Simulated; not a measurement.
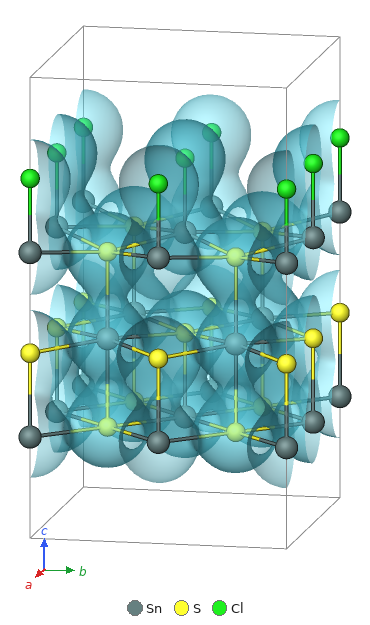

Figure. Sn3S3Cl (slab). Isosurface of the valence electron density at 0.2 e/Å³ (cyan), seen slightly off an axis. Sticks mark near contacts.

The program warned that a starting moment wasn't kept; spin-polarised, but the moments vanished.

Level of theory: DFT PBEsol, scalar-relativistic, plane waves, PAW.

> How is the density connected at this value?

At this value the density is joined into sheets; it holds about 85 % of the electrons treated as valence (semicore included). It bridges the sampled Sn–Cl (2.34 Å), Sn–S (2.65 Å), Sn–S (2.75 Å) and Sn–S (2.79 Å) contacts, where the density stays above the isovalue. On the grid the lowest density along these lines, outside the cores, is 0.6 e/Å³ (Sn–Cl, 2.34 Å), 0.37 e/Å³ (Sn–S, 2.65 Å), 0.32 e/Å³ (Sn–S, 2.75 Å) and 0.29 e/Å³ (Sn–S, 2.79 Å).

The PBEsol relaxation behind this (7 atoms in its input) needed 2 min (wall time) on 2 threads of Arm Neoverse V2, with a peak memory of 0.77 GiB. The host was shared with other jobs. The program was a development build.
